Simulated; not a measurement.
System: KTaO3.

Space group Pm-3m; the calculation finds a residual pressure of about 5 GPa at this fixed cell. Spin-orbit coupling, left out here, splits and shifts the levels of such heavy elements, by tenths of an eV up to several eV.

```
K Ta O
1.0
     3.98830    0.00000    0.00000
     0.00000    3.98830    0.00000
     0.00000    0.00000    3.98830
K Ta O
1 1 3
Direct
  0.50000 0.50000 0.50000
  0.00000 0.00000 0.00000
  0.50000 0.00000 0.00000
  0.00000 0.50000 0.00000
  0.00000 0.00000 0.50000
```

The calculation used an electronic-structure code, DFT PBE, scalar-relativistic, plane waves, PAW.

Q: What makes up the frontier states of this crystal?

A: It is gapped, with a Kohn–Sham gap of 2.2 eV at the computed k-points.
- The top of the valence band: O 2p (over 95 %) by Löwdin projection on a minimal orbital set; in space O over 95 %, K little and Ta little.
- The bottom of the conduction band: Ta 5d (over 95 %) by Löwdin projection on a minimal orbital set; in space Ta about 60 %, O about 40 % and K little. The two measures disagree here: the projection uses a minimal set of atomic orbitals, while the spatial cells share out diffuse density by volume.

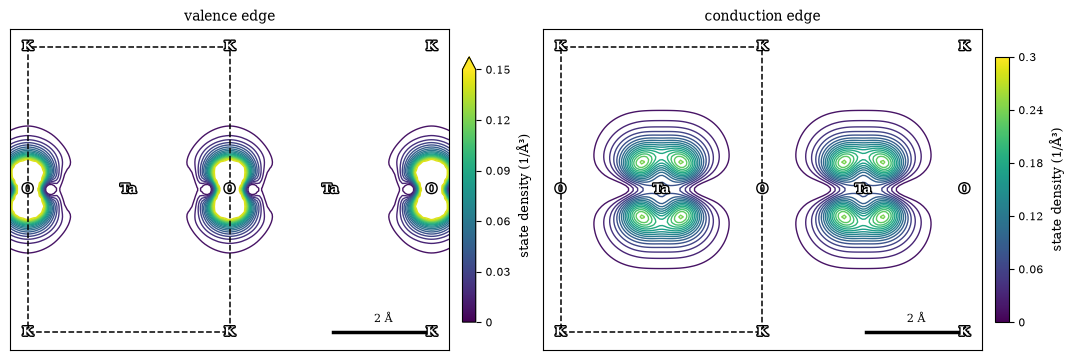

Computed densities of these states (windows −0.6 to 0.0 eV and +2.2 to +2.8 eV about the valence-band maximum) on the (101) plane of the conventional cell.

The plotted fields are those of the smooth pseudo-waves, so they aren't physical inside the PAW spheres.

Of two timed runs behind this (inputs of 5 atoms), the shorter needed 2.5 s of wall time and the longer 34 s, on 2 threads of Arm Neoverse N1. Launch command: `dft run input.yaml --threads 2 --pin off --max-ram 4096MiB --backend cpu --events-out ev --progress --plain --runs-dir out`. The hosts were shared, so the times are rough. The program was a development build.
